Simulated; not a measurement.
```cif
data_structure
_symmetry_space_group_name_H-M 'P 1'
_symmetry_Int_Tables_number 1
_cell_length_a 6.2604
_cell_length_b 6.2604
_cell_length_c 22.2604
_cell_angle_alpha 90.000
_cell_angle_beta 90.000
_cell_angle_gamma 90.000
_cell_volume 872.45
loop_
_atom_site_label
_atom_site_type_symbol
_atom_site_fract_x
_atom_site_fract_y
_atom_site_fract_z
_atom_site_occupancy
Mo1 Mo 0.25000 0.75000 0.35938 1
Mo2 Mo 0.25000 0.25000 0.35938 1
Mo3 Mo 0.75000 0.75000 0.35938 1
Mo4 Mo 0.75000 0.25000 0.35938 1
Mo5 Mo 0.50000 0.50000 0.42969 1
Mo6 Mo 0.50000 0.00000 0.42969 1
Mo7 Mo 0.00000 0.50000 0.42969 1
Mo8 Mo 0.00000 0.00000 0.42969 1
Mo9 Mo 0.75000 0.25000 0.49869 1
Mo10 Mo 0.75000 0.75000 0.49869 1
Mo11 Mo 0.25000 0.25000 0.49869 1
Mo12 Mo 0.25000 0.75000 0.49869 1
Mo13 Mo 0.00000 0.00000 0.57244 1
Mo14 Mo 0.00000 0.50000 0.57244 1
Mo15 Mo 0.50000 0.00000 0.57244 1
Mo16 Mo 0.50000 0.50000 0.57244 1
Mo17 Mo 0.25000 0.75000 0.63429 1
Mo18 Mo 0.25000 0.25000 0.63429 1
Mo19 Mo 0.75000 0.75000 0.63429 1
Mo20 Mo 0.75000 0.25000 0.63429 1
```

Relaxed with some atoms held in place (force components of up to 0.9 eV/Å remain on those); computed without spin polarisation.

Theory: DFT PBE+D3(BJ), scalar-relativistic, plane waves, PAW.

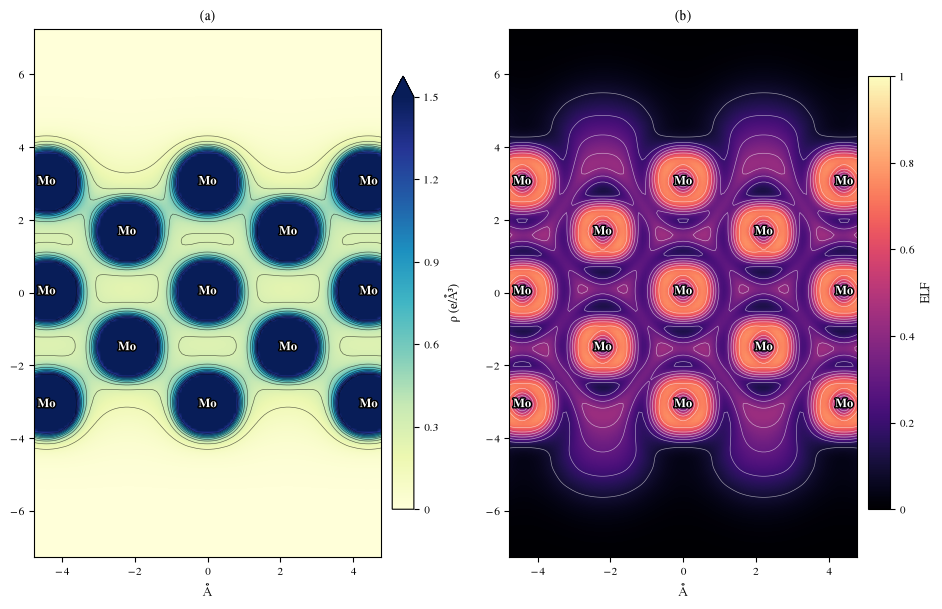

Mo (slab). (a) valence charge density (pseudo); (b) ELF on the (11̄0) plane of the calculation cell, a cut from vacuum to vacuum.

In a PAW calculation such maps are meaningful between the atoms, not at the nuclei.

What does the map show?

Atoms in the plane: Mo. Mo–Mo (2.61 Å): ρ at the midpoint is about 0.48 e/Å³; the ELF is about 0.35 at the midpoint. Mo–Mo (2.69 Å): ρ at the midpoint is about 0.4 e/Å³; the ELF is about 0.30 at the midpoint; no localised pair shows between them. Mo–Mo (2.76 Å): ρ at the midpoint is about 0.35 e/Å³; the ELF is about 0.30 at the midpoint; no shared electron pair shows on this line. The density dies away to nearly zero in the vacuum. The features right at Mo lie inside the PAW spheres, where the map follows smoothed inner orbitals and isn't to be read closely.

A run of the PBE+D3(BJ) relaxation behind this (20 atoms in its input) took 74 s of wall time on 4 threads of Arm Neoverse V2, with a peak memory of 2 GiB. Launch command: `dft run input.yaml --threads 4 --pin off --max-ram 10240MiB --backend cpu --events-out ev --progress --plain --runs-dir out`. The host was shared, and the program was a development build.
